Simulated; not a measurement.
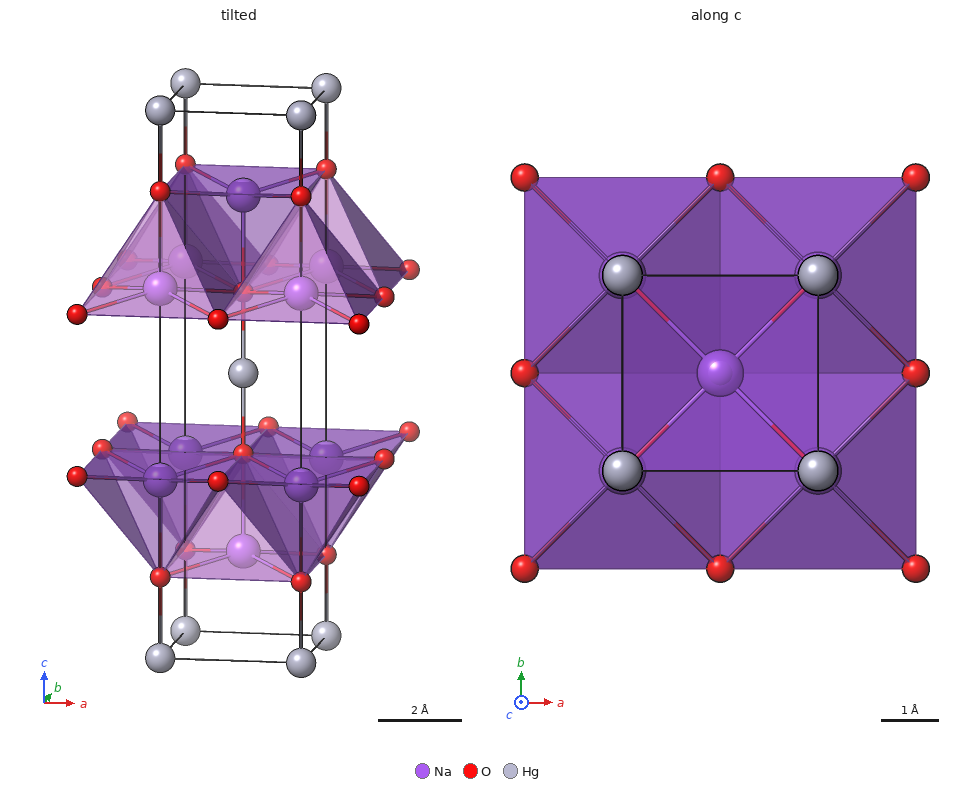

The structure above is drawn in polyhedral style and viewed slightly off an axis and along the c axis. The frame is the conventional unit cell; atoms at its boundary are shown with their periodic copies. Some neighbours outside the box are added. Cell: a = 3.45 Å, b = 3.45 Å, c = 13.45 Å, α = 90.00°, β = 90.00°, γ = 90.00°.

The geometry is that of a structure as deposited in the Crystallography Open Database, scaled to 103.5 % of the listed volume, without relaxation. A calculation with the program used it as input.

> Explain the picture.

Chemical formula Na2HgO2. It belongs to space group I4/mmm (No. 139) and has a body-centred tetragonal lattice. The cell comprises 2 formula units: 4 Na, 2 Hg, 4 O. The polyhedra are NaO5 square pyramids; they share corners and edges. The Na atoms are each bonded to five O in a distorted square pyramidal arrangement at about 2.4 to 2.5 Å. Each O atom is coordinated by five Na and one Hg in a distorted octahedral arrangement (about 2.4 to 2.5 Å to Na, 2.0 Å to Hg). Each Hg is bonded to two O in a linear arrangement at about 2.0 Å. With all bonds counted the structure is a three-dimensional framework. Leaving out the bonds to Na, what remains is separate HgO2 groups.

Run with an electronic-structure code, DFT, PAW plane waves, r2SCAN and these settings: wavefunction cutoff 500 eV, k-points about 0.23 Å⁻¹ apart, Gaussian smearing of 0.13 eV, no spin polarisation.

> What is the electronic character?

A semiconductor at this level, with a gap of 2.16 eV on the k-mesh.

> Give the Bader charge of each element.

Na +0.87 e; Hg +0.66 e; O -1.20 e.

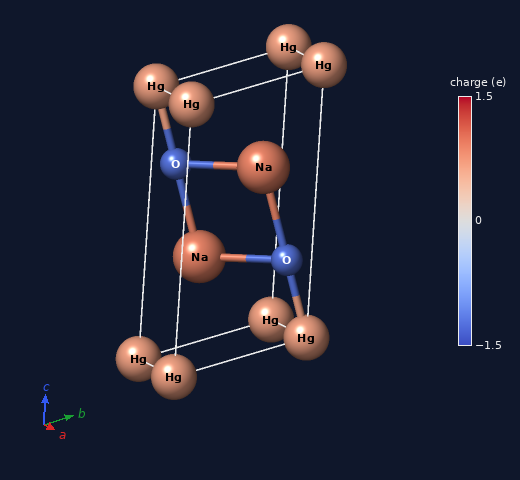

The atoms coloured by those charges. The run's cell of 5 atoms is drawn, so axes and origin can differ from the first picture.

> Can this geometry be taken as optimised?

No. The largest force is 0.16 eV/Å, on O. The pressure is -2.5 GPa, so the cell would contract. The stress isn't hydrostatic: its largest component is 3.5 GPa in size.

The run behind this (5 atoms in its input) took 51 s of wall time on one thread (processor not recorded). The program was a development build.
